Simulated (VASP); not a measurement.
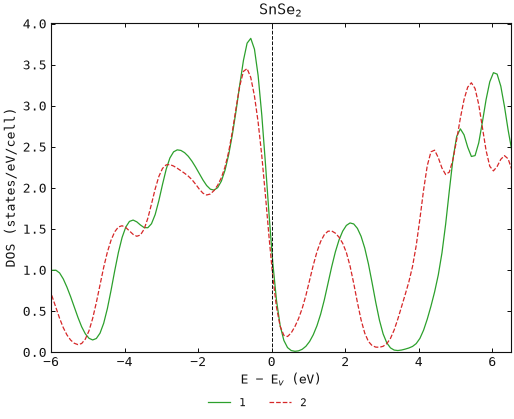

Total densities of states of CdI2-type SnSe₂, space group P-3m1 (No. 164), 3 atoms in the cell (a = 3.819 Å, c = 6.153 Å (hexagonal axes)), by two methods on the same cell. The DOS curves are built from the levels of the k mesh with Gaussians 0.55 eV wide, which also blur the band edges; ripples of that width can come from the mesh. Each is counted from its own valence-band top.

Q: Which curve is which? The methods: TB-mBJ, PBEsol.

A: 1 is TB-mBJ; 2 is PBEsol. TB-mBJ gives a gap of 1.17 eV and PBEsol gives a gap of 0.51 eV.

Settings. TB-mBJ: VASP PAW PBE potentials, release 64 (Sn_d, Se), no spin polarisation, no spin-orbit coupling, 9×9×4 k mesh, 520 eV cutoff, Gaussian smearing of 0.02 eV (VASP). PBEsol: VASP PAW PBE potentials, release 64 (Sn_d, Se), no spin polarisation, no spin-orbit coupling, 9×9×4 k mesh, 520 eV cutoff, Gaussian smearing of 0.02 eV (VASP).

Gaps are the smallest over all k points computed. The PAW data sets were made with another functional. Spin-orbit coupling is left out, which matters for Sn and Se. The cell was derived from a database entry in an earlier step, so it needn't be the measured one. TB-mBJ: this is a model potential built to give gaps, with no total energy. PBEsol: the mesh misses the band edges, which the band path finds closer together. LDA, GGA and most meta-GGA functionals understate gaps.

Wall times with 3 atoms in the input: PBEsol band structure, 2.3 min; TB-mBJ band structure, 5.5 min. They ran on one MPI rank of AMD EPYC 9R45 (Zen 5). Launch command: `mpirun -np 1 vasp_std > vasp.out`. This isn't a like-for-like benchmark. The hosts were shared with other jobs, which can slow a run.
